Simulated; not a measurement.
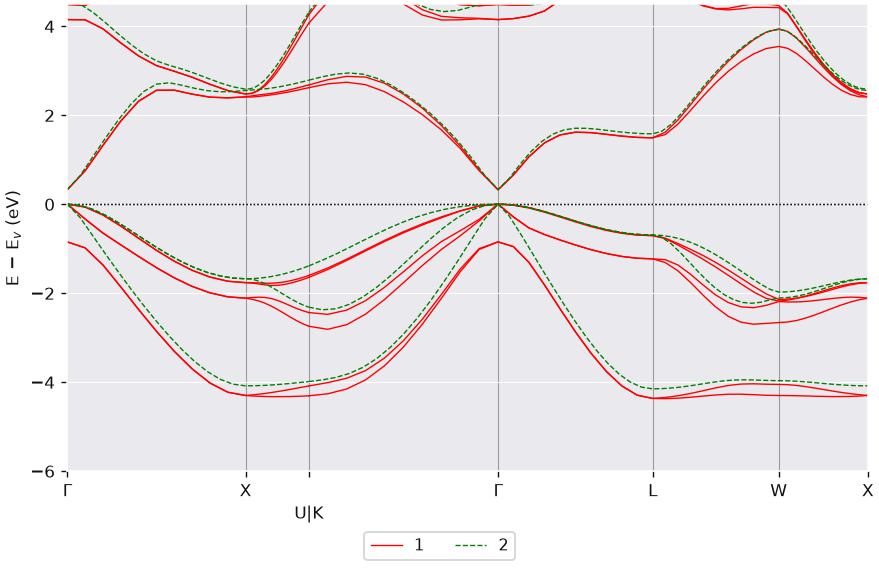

Band structures of CdTe, space group F-43m, 2 atoms in the cell, by two methods on the same cell. Each is counted from its own valence-band top.

Which curve is which? The methods: PBE+SOC, LDA.

Answer. 1 is PBE+SOC; 2 is LDA. PBE+SOC gives a gap of 0.32 eV along the path and LDA gives a gap of 0.33 eV along the path. Spin-orbit coupling splits levels that are degenerate without it.

Settings. PBE+SOC: DFT PBE, spin-orbit coupling, plane waves, PAW, 10×10×10 k mesh, 420 eV cutoff, Gaussian smearing of 0.02 eV. LDA: DFT LDA, scalar-relativistic, plane waves, PAW, no spin polarisation, 10×10×10 k mesh, 420 eV cutoff.

Run times: of two timed runs behind this (inputs of 2 atoms), the shorter took 46 s of wall time and the longer 78 s, on one thread of Arm Neoverse V1. The hosts were shared with other jobs. The program was a development build.
